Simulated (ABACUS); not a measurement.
**Run report: Mo, geometry relaxation (part 1 of 2)**

- system: Mo (Im-3m, 1 atom in the cell)
- method: Kohn-Sham DFT of a periodic cell, rSCAN, SG15 ONCV 1.2 PBE, no spin polarisation (ABACUS 3.10.1)

The structure derives from a Materials Project entry.

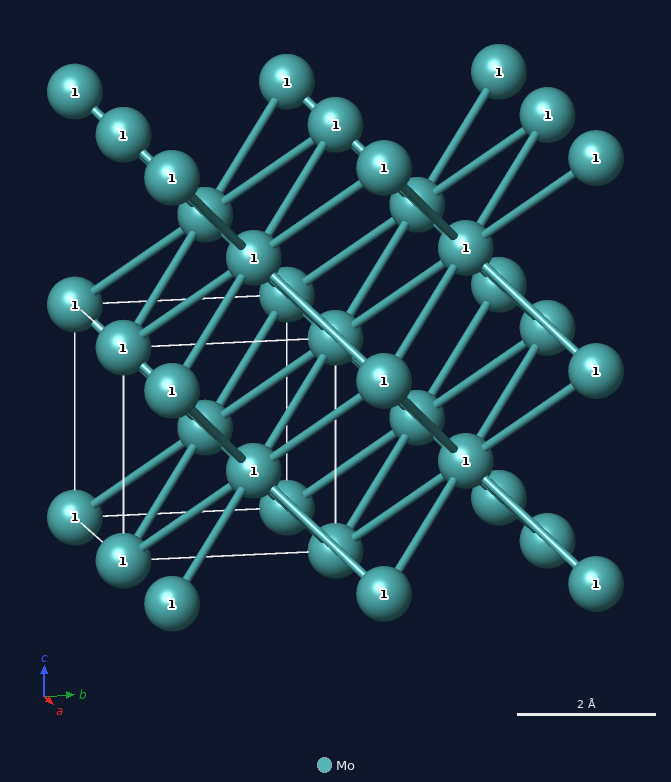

The input geometry (ball-and-stick view of the cell 2 times as large as that of the calculation, set on its symmetry axes, repeated 2 × 2 × 2, seen slightly off an axis; atoms are numbered from 1 in the order of the input).

## Results in brief

| quantity | value |
| --- | --- |
| outcome | converged |
| space group (tolerance 0.01 Å) | Im-3m (229) |
| electrons treated | 14 |
| free energy | −1866.8593 eV |
| Fermi energy | 21.090 eV |
| gap on the k-point mesh | none (metallic) |
| pressure | 0.01 GPa |
| final volume | 15.63 Å³ |
| largest force (length of the vector) at the end | under 0.001 eV/Å |
| final cell | a = 2.728 Å, b = 2.728 Å, c = 2.728 Å, α = 109.47°, β = 109.47°, γ = 109.47° |
| hardware | 4 threads of Intel Xeon (Sapphire Rapids), 16 GiB of memory available, shared host |

## Input
```
INPUT_PARAMETERS
suffix              Mo
calculation         cell-relax
basis_type          pw
pseudo_dir          ./
symmetry            1
dft_functional      MGGA_X_RSCAN+MGGA_C_RSCAN
ecutwfc             94
pseudo_rcut         10
nspin               1
nbands              11
ks_solver           dav
smearing_method     fd
smearing_sigma      0.00367493
scf_thr             1e-08
scf_nmax            100
mixing_type         broyden
mixing_beta         0.7
cal_force           1
cal_stress          1
mixing_tau          1
relax_nmax          60
force_thr_ev        0.02
relax_method        cg
out_stru            1
stress_thr          0.5
kpar                4
```

## File STRU
```
ATOMIC_SPECIES
Mo 95.9500 Mo_ONCV_PBE-1.2.upf

LATTICE_CONSTANT
1.8897261246

LATTICE_VECTORS
-1.5838089719 1.5838089719 1.5838089719
1.5838089719 -1.5838089719 1.5838089719
1.5838089719 1.5838089719 -1.5838089719

ATOMIC_POSITIONS
Direct

Mo
0.0
1
0.0000000000 0.0000000000 0.0000000000 1 1 1
```

## File KPT
```
K_POINTS
0
Gamma
8 8 8 0 0 0
```

Launched with:
```bash
OMP_NUM_THREADS=1 mpirun -np 4 abacus > log
```

## Output
```
ABACUS v3.10.1

               Atomic-orbital Based Ab-initio Computation at UStc

 ------------------------------------------------------------------------------------

 READING GENERAL INFORMATION
                           global_out_dir = OUT.Mo/
                           global_in_card = INPUT
                               pseudo_dir = ./
                              orbital_dir =
                                    DSIZE = 4
                                    GSIZE = 1

 READING UNITCELL INFORMATION
                                    ntype = 1
                  lattice constant (Bohr) = 1.88973
              lattice constant (Angstrom) = 1

 READING ATOM TYPE 1
                               atom label = Mo
                      L=0, number of zeta = 1
                      L=1, number of zeta = 1
                      L=2, number of zeta = 1
             number of atom for this type = 1

                        TOTAL ATOM NUMBER = 1
DIRECT COORDINATES
    atom                   x                   y                   z     mag                  vx                  vy                  vz
taud_Mo1            0.0000000000        0.0000000000        0.0000000000  0.0000        0.0000000000        0.0000000000        0.0000000000

                          Volume (Bohr^3) = 107.242
                             Volume (A^3) = 15.8916

 Lattice vectors: (Cartesian coordinate: in unit of a_0)
             -1.58381            +1.58381            +1.58381
             +1.58381            -1.58381            +1.58381
             +1.58381            +1.58381            -1.58381
 Reciprocal vectors: (Cartesian coordinate: in unit of 2 pi/a_0)
                   +0           +0.315695           +0.315695
            +0.315695                  +0           +0.315695
            +0.315695           +0.315695                  +0
 The esolver type has been set to : ksdft_pw

                PAO radial cut off (Bohr) = 10

 Read in pseudopotential file is Mo_ONCV_PBE-1.2.upf
                     pseudopotential type = NC
          exchange-correlation functional = PBE
                 nonlocal core correction = 0
                        valence electrons = 14
                                     lmax = 2
                           number of zeta = 0
                     number of projectors = 6
                           L of projector = 0
                           L of projector = 0
                           L of projector = 1
                           L of projector = 1
                           L of projector = 2
                           L of projector = 2
 XC functional updated to : MGGA_X_RSCAN+MGGA_C_RSCAN
          exchange-correlation functional = MGGA_X_RSCAN+MGGA_C_RSCAN
     initial pseudo atomic orbital number = 0

 SETUP THE ELECTRONS NUMBER
            electron number of element Mo = 14
      total electron number of element Mo = 14
            AUTOSET number of electrons:  = 14
                           occupied bands = 7
                                   NBANDS = 11
                                   NLOCAL = 9

%%%%%%%%%%%%%%%%%%%%%%%%%%%%%%%%%%%%%%%%%%%%%%%%%%%%%%%%%%%%%%%%%%%%%%%%%%%%%%%%%%%%%%%%%%%%%%%%%%%%%%%%%%
 Warning: the number of valence electrons in pseudopotential > 6 for Mo: [Kr] 4d5 5s1
 Pseudopotentials with additional electrons can yield (more) accurate outcomes, but may be less efficient.
 If you're confident that your chosen pseudopotential is appropriate, you can safely ignore this warning.
%%%%%%%%%%%%%%%%%%%%%%%%%%%%%%%%%%%%%%%%%%%%%%%%%%%%%%%%%%%%%%%%%%%%%%%%%%%%%%%%%%%%%%%%%%%%%%%%%%%%%%%%%%

 SETUP THE PLANE WAVE BASIS
 energy cutoff for charge/potential (unit:Ry) = 376
            fft grid for charge/potential = [ 32, 32, 32 ]
                        fft grid division = [ 1, 1, 1 ]
        big fft grid for charge/potential = [ 32, 32, 32 ]
                                     nbxx = 32768
                                     nrxx = 32768

 SETUP PLANE WAVES FOR CHARGE/POTENTIAL
                    number of plane waves = 13115
                         number of sticks = 749

 PARALLEL PW FOR CHARGE/POTENTIAL
     PROC   COLUMNS(POT)             PW
        1            749          13115
 --------------- sum -------------------
        1            749          13115
                            number of |g| = 159
                                  max |g| = 33.8855
                                  min |g| = 0

----------- Double Check Mixing Parameters Begin ------------
mixing_type: broyden
mixing_beta: 0.7
mixing_gg0: 1
mixing_gg0_min: 0.1
mixing_ndim: 8
----------- Double Check Mixing Parameters End ------------

 LATTICE VECTORS: (CARTESIAN COORDINATE: IN UNIT OF A0)
             -1.58381            +1.58381            +1.58381
             +1.58381            -1.58381            +1.58381
             +1.58381            +1.58381            -1.58381
                       right hand lattice = 1
                                   NORM_A = 2.74324
                                   NORM_B = 2.74324
                                   NORM_C = 2.74324
                           ALPHA (DEGREE) = 109.471
                           BETA  (DEGREE) = 109.471
                           GAMMA (DEGREE) = 109.471

 The lattice vectors have been changed (STRU_SIMPLE.cif)

(for optimal symmetric configuration:)
                             BRAVAIS TYPE = 2
                     BRAVAIS LATTICE NAME = 02. Cubic I (body-centered)
                                    ibrav = 2
                                    IBRAV = 2
                                  BRAVAIS = BODY CENTERED CUBIC
                       LATTICE CONSTANT A = 3.16762
Original cell was already a primitive cell.
                        ROTATION MATRICES = 48
              PURE POINT GROUP OPERATIONS = 48
                   SPACE GROUP OPERATIONS = 48
                              POINT GROUP = O_h
               POINT GROUP IN SPACE GROUP = O_h

 SETUP K-POINTS
                                    nspin = 1
                   Input type of k points = Monkhorst-Pack(Gamma)
                                   nkstot = 512
                       right hand lattice = 1
(for reciprocal lattice: )
                             BRAVAIS TYPE = 3
                     BRAVAIS LATTICE NAME = 03. Cubic F (face-centered)
                                    ibrav = 3
                       right hand lattice = 1
(for k-lattice: )
                             BRAVAIS TYPE = 3
                     BRAVAIS LATTICE NAME = 03. Cubic F (face-centered)
                                    ibrav = 3
                       right hand lattice = 1
                        ROTATION MATRICES = 48
                               nkstot_ibz = 29
K-POINTS REDUCTION ACCORDING TO SYMMETRY
     IBZ    DIRECT_X    DIRECT_Y    DIRECT_Z  WEIGHT  ibz2bz
       1  0.00000000  0.00000000  0.00000000  0.0020       0
       2 -0.12500000  0.12500000  0.00000000  0.0234       1
       3 -0.25000000  0.25000000  0.00000000  0.0234       2
       4 -0.37500000  0.37500000  0.00000000  0.0234       3
       5  0.50000000  0.50000000  0.00000000  0.0117       4
       6 -0.25000000  0.12500000  0.12500000  0.0469       9
       7 -0.12500000  0.37500000 -0.25000000  0.0938      10
       8  0.50000000  0.37500000  0.12500000  0.0938      11
       9  0.50000000  0.25000000  0.25000000  0.0469      18
      10  0.37500000  0.37500000  0.25000000  0.0469      19
      11 -0.12500000  0.37500000 -0.12500000  0.0156      73
      12  0.50000000  0.25000000  0.12500000  0.0469      74
      13  0.37500000  0.37500000  0.12500000  0.0234      75
      14 -0.12500000  0.12500000  0.12500000  0.0117      79
      15  0.37500000  0.25000000  0.25000000  0.0469      82
      16 -0.25000000  0.12500000  0.25000000  0.0469      86
      17 -0.37500000  0.37500000  0.12500000  0.0469      93
      18 -0.37500000  0.25000000  0.25000000  0.0469      94
      19  0.50000000  0.50000000  0.12500000  0.0234     100
      20  0.50000000  0.37500000  0.25000000  0.0938     101
      21  0.37500000  0.37500000  0.37500000  0.0156     109
      22  0.25000000  0.25000000  0.25000000  0.0039     146
      23  0.25000000  0.25000000 -0.25000000  0.0117     150
      24 -0.37500000  0.37500000  0.25000000  0.0469     157
      25  0.50000000  0.50000000  0.25000000  0.0234     164
      26  0.50000000  0.37500000  0.37500000  0.0469     165
      27 -0.37500000  0.37500000  0.37500000  0.0117     221
      28  0.50000000  0.50000000  0.37500000  0.0234     228
      29  0.50000000  0.50000000  0.50000000  0.0020     292

                               nkstot now = 29
[... K-POINTS DIRECT COORDINATES: 29 rows ...]

           k-point number in this process = 8
       minimum distributed K point number = 7
[... stars of the k points ...]

[... K-POINTS CARTESIAN COORDINATES: 8 rows ...]

[... K-POINTS DIRECT COORDINATES: 8 rows ...]

 SETUP PLANE WAVES FOR WAVE FUNCTIONS
     energy cutoff for wavefunc (unit:Ry) = 94
              fft grid for wave functions = [ 32, 32, 32 ]
                    number of plane waves = 2347
                         number of sticks = 241

 PARALLEL PW FOR WAVE FUNCTIONS
     PROC   COLUMNS(POT)             PW
        1            241           2347
 --------------- sum -------------------
        1            241           2347

 SETUP NONLOCAL PSEUDOPOTENTIALS IN PLANE WAVE BASIS
 Mo non-local projectors:
 projector 1 L=0
 projector 2 L=0
 projector 3 L=1
 projector 4 L=1
 projector 5 L=2
 projector 6 L=2
      TOTAL NUMBER OF NONLOCAL PROJECTORS = 18

 Init Non-Local PseudoPotential table :
 Init Non-Local-Pseudopotential done.

                                     npwx = 1648

 -------------------------------------------
 STEP OF RELAXATION : 1
 -------------------------------------------
                                 init_chg = atomic

 PW ALGORITHM --------------- ION=   1  ELEC=   1--------------------------------
 Notice: Threshold on eigenvalues was too large.
 hsover_error=0.14 > DRHO=0.0729757
 Origin diag ethr = 0.01
 New diag ethr = 0.000521255

 Density error is 0.0667557358772
                          Error Threshold = 0.00052125502966
----------------------------------------------------------
     Energy           Rydberg                 eV
----------------------------------------------------------
 E_KohnSham     -137.1812583183      -1866.4467719392
 E_Harris       -138.8754558021      -1889.4975112560
 E_Fermi        1.5419936540         20.9798999746
----------------------------------------------------------

 PW ALGORITHM --------------- ION=   1  ELEC=   2--------------------------------

 Density error is 0.0020676382405
                          Error Threshold = 0.000476826684837
----------------------------------------------------------
     Energy           Rydberg                 eV
----------------------------------------------------------
 E_KohnSham     -137.2084023308      -1866.8160851751
 E_Harris       -136.8999526998      -1862.6194126481
 E_Fermi        1.5162694332         20.6299039953
----------------------------------------------------------

 PW ALGORITHM --------------- ION=   1  ELEC=   3--------------------------------

 Density error is 0.000244096355551
                          Error Threshold = 1.4768844575e-05
----------------------------------------------------------
     Energy           Rydberg                 eV
----------------------------------------------------------
 E_KohnSham     -137.2111214660      -1866.8530809073
 E_Harris       -137.2370594350      -1867.2059850808
 E_Fermi        1.5207986259         20.6915268234
----------------------------------------------------------

 PW ALGORITHM --------------- ION=   1  ELEC=   4--------------------------------

 Density error is 2.75911270093e-06
                          Error Threshold = 1.74354539679e-06
----------------------------------------------------------
     Energy           Rydberg                 eV
----------------------------------------------------------
 E_KohnSham     -137.2113197115      -1866.8557781759
 E_Harris       -137.2073091621      -1866.8012118527
 E_Fermi        1.5199093407         20.6794274772
----------------------------------------------------------

 PW ALGORITHM --------------- ION=   1  ELEC=   5--------------------------------

 Density error is 3.12321048477e-07
                          Error Threshold = 1.97079478638e-08
----------------------------------------------------------
     Energy           Rydberg                 eV
----------------------------------------------------------
 E_KohnSham     -137.2113229767      -1866.8558226013
 E_Harris       -137.2147191902      -1866.9020304572
 E_Fermi        1.5200246931         20.6809969273
----------------------------------------------------------

 PW ALGORITHM --------------- ION=   1  ELEC=   6--------------------------------

 Density error is 1.15494746331e-09
                          Error Threshold = 2.23086463198e-09
----------------------------------------------------------
     Energy           Rydberg                 eV
```
